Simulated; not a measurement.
```yaml
crystal:
  lattice:
    - [5.41196, 0.00000, 0.00000]
    - [0.00000, 0.00000, -5.41196]
    - [0.00000, 5.41196, 0.00000]
  atoms:
    - { symbol: Al, position: [0.50000, 0.50000, 0.00000] }
    - { symbol: Al, position: [0.00000, 0.50000, 0.50000] }
    - { symbol: Al, position: [0.00000, 0.00000, 0.00000] }
    - { symbol: Al, position: [0.50000, 0.00000, 0.50000] }
    - { symbol: P, position: [0.75000, 0.75000, 0.25000] }
    - { symbol: P, position: [0.25000, 0.75000, 0.75000] }
    - { symbol: P, position: [0.25000, 0.25000, 0.25000] }
    - { symbol: P, position: [0.75000, 0.25000, 0.75000] }
```

Space group F-43m; a structure from a database of computed crystals, not necessarily the ambient phase; computed pressure about 3 GPa in this cell.

Computed with DFT PBEsol, scalar-relativistic, plane waves, PAW.

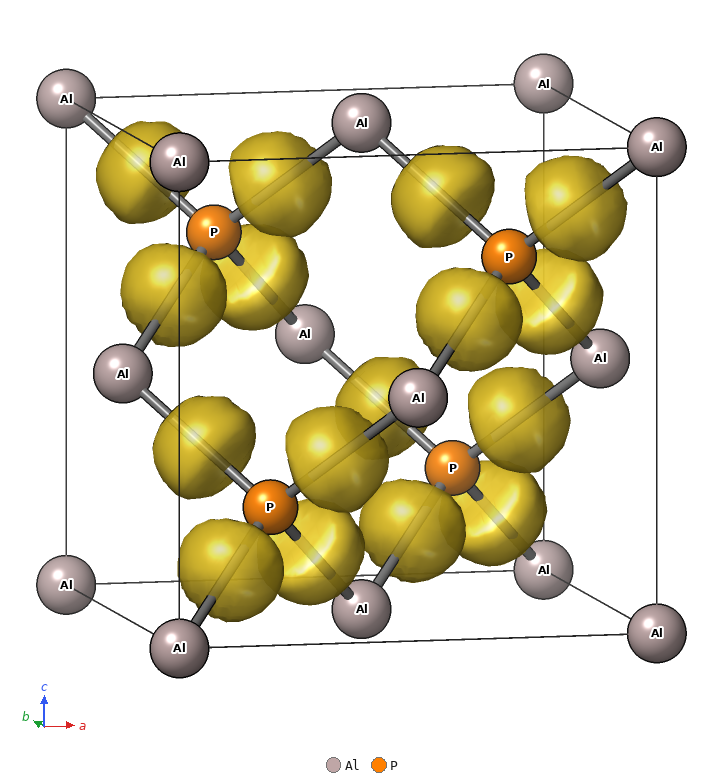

AlP. Isosurface of the ELF at 0.85 (yellow), seen slightly off an axis. Only the valence region is drawn (cores and ρ < 0.01 e/Å³ removed). Sticks mark near contacts.

In a PAW calculation such maps are meaningful between the atoms, not at the nuclei.

**Where are the electrons localised?**

The ELF exceeds this value in 16 regions between bonded Al–P atoms (shared pairs), counted in one cell of 8 atoms. Regions shared between cells count once. Along the contacts the grid gives the following. Al–P (2.34 Å): the ELF peaks at about 0.95 between the atoms, as expected for a shared electron pair.

The run behind this (2 atoms in its input) took 3.4 s on one thread of Intel Xeon 6975P-C (Granite Rapids), with a peak memory of 0.36 GiB. The command was `dft run input.yaml --threads 1 --pin off --max-ram 2560MiB --backend cpu --events-out ev --progress --plain --runs-dir out`. The host was shared with other jobs. The program was a development build.
